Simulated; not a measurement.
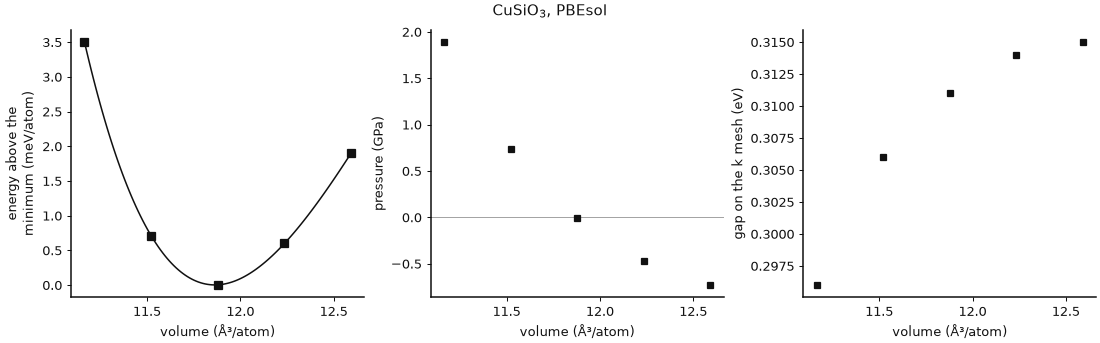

Plotted: energy above the minimum, pressure and gap on the k mesh against volume for CuSiO₃, space group Pmma (No. 51).

Cell as given: a = 8.713 Å, b = 2.835 Å, c = 4.808 Å, α = 90.00°, β = 90.00°, γ = 90.00°; 10 atoms.

Calculation: third-order Birch-Murnaghan fit to density functional energies at scaled volumes of the given relaxed cell, shape and atoms relaxed at each volume; energies count from the fitted minimum; plane waves with PAW datasets, Γ-centred k mesh. Level: PBEsol, collinear spin. The state reached is ferromagnetic.

- wave cutoff: 420 eV
- k mesh: 4×12×8
- occupations: Gaussian
- smearing width: 0.02 eV

Give the fitted equation-of-state parameters.

A third-order Birch–Murnaghan fit gives V0 = 11.86 Å³/atom, B0 = 19.7 GPa.

What does the pressure do across the range?

It falls from 1.89 GPa at volume 11.165 Å³/atom to −0.73 GPa at 12.591 Å³/atom, and changes sign near 11.87 Å³/atom.

Keep in mind: a crossing between the sampled k points may be missed; pressure derivative unusual.

The computed values:

```
volume (Å³/atom)  energy above the minimum (meV/atom)  pressure (GPa)  gap on the k mesh (eV)
          11.165                                  3.5            1.89                   0.296
          11.522                                  0.7            0.74                   0.306
          11.878                                  0.0           -0.01                   0.311
          12.234                                  0.6           -0.47                   0.314
          12.591                                  1.9           -0.73                   0.315
```

Wall-clock times with 10 atoms in the input, where recorded: PBEsol fixed-volume relaxation (4 runs), 2.3 to 2.7 min each; PBEsol cell relaxation, 5.7 min. They ran on 2 threads of Intel Xeon 6975P-C (Granite Rapids). Launch command: `dft run input.yaml --threads 2 --pin off --max-ram 5120MiB --backend cpu --events-out ev --progress --plain --runs-dir out`. Each time covers all that its run computed. The hosts were shared, and the program was a development build.
